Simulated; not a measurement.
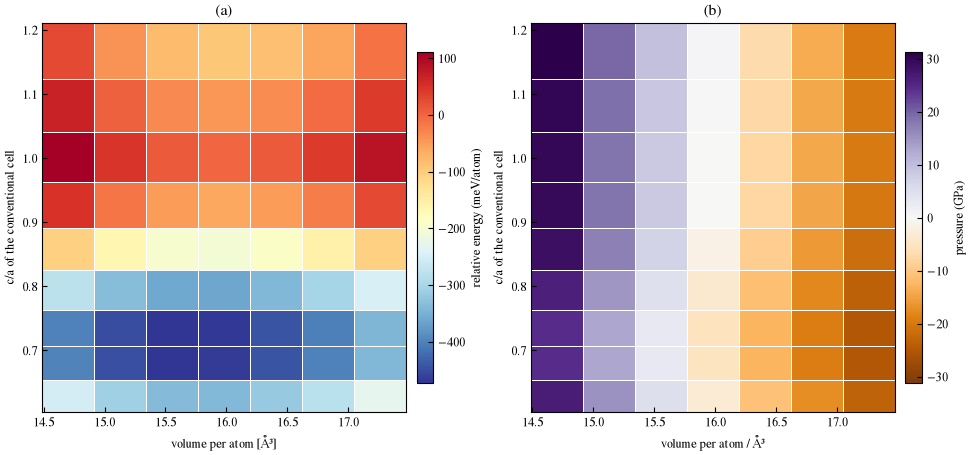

W (Fm-3m, No. 225; 1 atom in the cell). The energy is mapped over volume and the cell's shape. Coordinates scanned: (1) volume per atom; (2) c/a of the conventional cell. Nothing is relaxed (symmetry fixes all fractional coordinates). The grid has 7 × 9 points. Points are written as (first, second). Energies are in meV/atom, from the relaxed crystal. The calculation used an electronic-structure code, DFT PBEsol, scalar-relativistic, plane waves, PAW. Settings: cutoff 420 eV, k-mesh 22×22×22, gaussian smearing 0.15 eV, no spin polarisation.

Panel (a) is the energy; panel (b) is the computed pressure, in GPa.

Drawn: one coloured cell a grid point.

**How does the pressure vary over the map, and what is it at the lowest grid point?**

It runs from −25.0 GPa at (17.26 Å³, 0.734) to 31.2 GPa at (14.70 Å³, 1.167). At the lowest grid point, (15.55 Å³, 0.734), it is 3.2 GPa. The pressure is minus the slope of the energy with volume, so it vanishes at the true minimum, which need not be a grid point.

```tsv
c/a of the conventional cell ↓, volume per atom →	14.70	15.13	15.55	15.98	16.41	16.83	17.26
1.167	31.2	19.7	9.5	0.7	−7.0	−13.7	−19.6
1.080	30.1	18.8	8.8	0.1	−7.5	−14.2	−20.0
1.000	29.8	18.4	8.5	−0.1	−7.6	−14.2	−19.9
0.926	29.7	18.3	8.5	−0.2	−7.8	−14.4	−20.2
0.857	28.7	17.2	7.1	−1.6	−9.2	−15.8	−21.6
0.793	26.3	14.9	4.9	−3.8	−11.3	−17.9	−23.6
0.734	24.4	13.1	3.2	−5.4	−12.8	−19.3	−25.0
0.680	24.4	13.1	3.2	−5.3	−12.8	−19.3	−24.9
0.629	26.8	15.3	5.3	−3.4	−11.0	−17.5	−23.2
```

PAW datasets: the set soft_1.

Run time: the run behind this took 8.4 min (wall time) on one thread of Intel Xeon Platinum 8488C (Sapphire Rapids). The command was `dft run input.yaml --threads 1 --pin off --max-ram 2048MiB --backend cpu --events-out ev --progress --plain --runs-dir out`. The host was shared with other jobs. The program was a development build.
